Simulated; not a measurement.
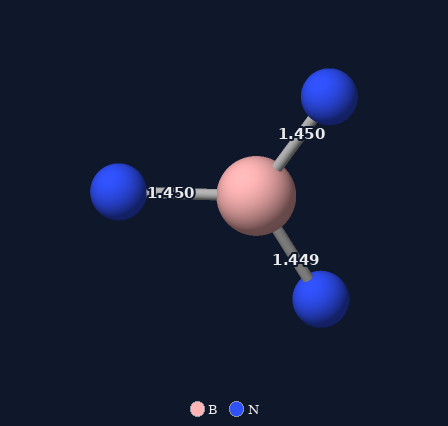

The surroundings of site B1 (at 0.500, 0.000, 0.500) in BN (Fmm2, No. 42), with bond lengths in Å.

Source of the atomic positions: the geometry relaxed at fixed volume with DFT PBE+D3(BJ), scalar-relativistic, plane waves, PAW.

```xyz
8
Lattice="2.5112 0.0000 0.0000 0.0000 7.3200 0.0000 0.0000 0.0000 4.3475" Properties=species:S:1:pos:R:3 pbc="T T T"
B     1.2556    0.0000    2.1739
N     1.2556    0.0000    0.7246
B     1.2556    3.6600    0.0001
N     1.2556    3.6600    2.8983
B     0.0000    0.0000    0.0001
N     0.0000    0.0000    2.8983
B     0.0000    3.6600    2.1739
N     0.0000    3.6600    0.7246
```

Bond valence s = exp((R0 − d)/b), R0 fitted to published crystal structures with b = 0.37 Å; R0 in Å: B3+–N 1.483.

> Calculate the bond-valence sum of B1 from the bonds drawn.

1 × 1.096 + 2 × 1.093 = 3.28 v.u., against a formal valence of 3: overbonded (bonds short for this ion) by 0.28.

> And over the whole structure?

```json
{"site": "B1", "x, y, z": "0.500, 0.000, 0.500", "formal valence": "+3", "bond-valence sum": "3.37", "difference": "0.37"}
{"site": "N1", "x, y, z": "0.500, 0.000, 0.167", "formal valence": "−3", "bond-valence sum": "3.37", "difference": "0.37"}
```

These sums include all anions within 5 Å. The global instability index (root mean square of the differences over all atoms) is 0.37 v.u.: above 0.2, which by the usual rule of thumb marks a strained structure, or a parameter that doesn't suit the bond. Cells relaxed with PBE tend to have slightly long bonds, which would lower such sums; a cell held at other lengths needn't follow.

The PBE+D3(BJ) fixed-volume relaxation behind this (2 atoms in its input) took 20 s (wall time) on one thread of Intel Xeon 6975P-C (Granite Rapids). The command was `dft run input.yaml --threads 1 --pin off --max-ram 2560MiB --backend cpu --events-out ev --progress --plain --runs-dir out`. The host was shared with other jobs. The program was a development build.
